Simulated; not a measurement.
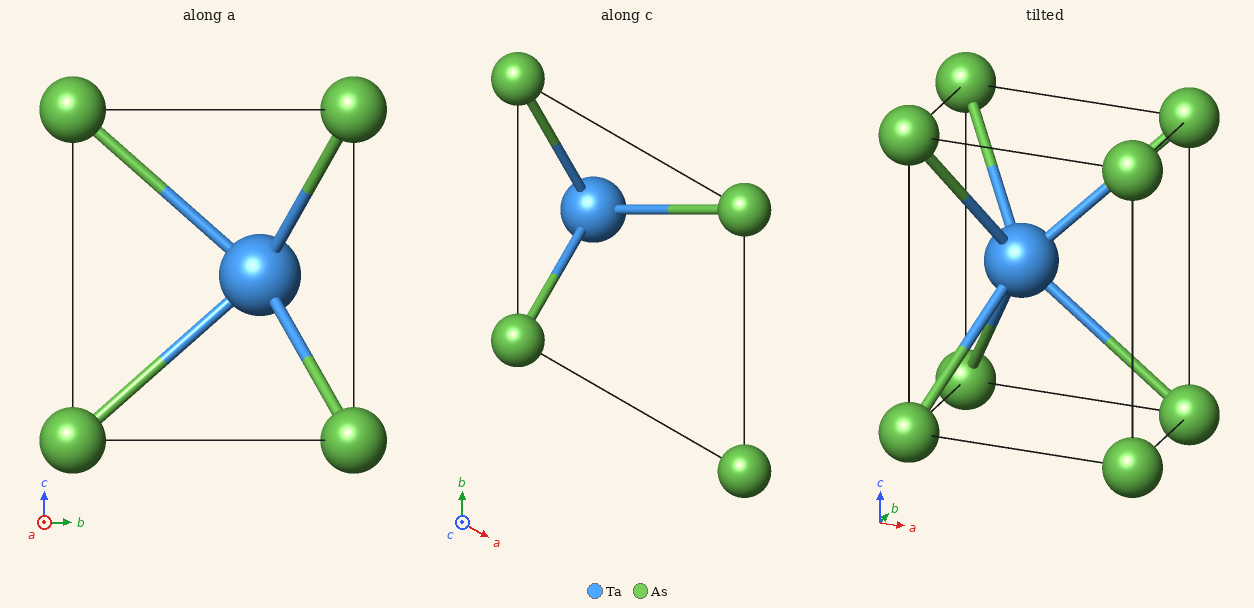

Drawn in the ball-and-stick manner and seen along the a axis, along the c axis and slightly off an axis. The conventional unit cell is drawn as a box.

Lattice parameters: a = 3.415 Å, b = 3.415 Å, c = 3.482 Å, α = 90.00°, β = 90.00°, γ = 120.00°.

Connected in the drawing: As–Ta up to 3.31 Å (cut-off distances).

Work out the formula from the picture.

Answer. TaAs. The cell holds 1 Ta, 1 As, counting shared atoms by their share.

Give the coordination environment of Ta.

Answer. Six As in a trigonal prismatic arrangement at about 2.6 Å. Some metal-metal contacts may not be counted.

Is the bonded network molecular, chain-like, layered or three-dimensional?

Answer. The bonds build a three-dimensional framework.

Its origin is a structure as deposited in the Crystallography Open Database, with elements exchanged, so it need not be a known form of the compound. Cell shown after relaxation with the program, DFT PBE, scalar-relativistic, plane waves, PAW.

Timing: the PBE cell relaxation behind this (8 atoms in its input) took 86 s of wall time on one thread of Intel Xeon 6975P-C (Granite Rapids), with a peak memory of 0.82 GiB. The host was shared, so the time is rough. The program was a development build.
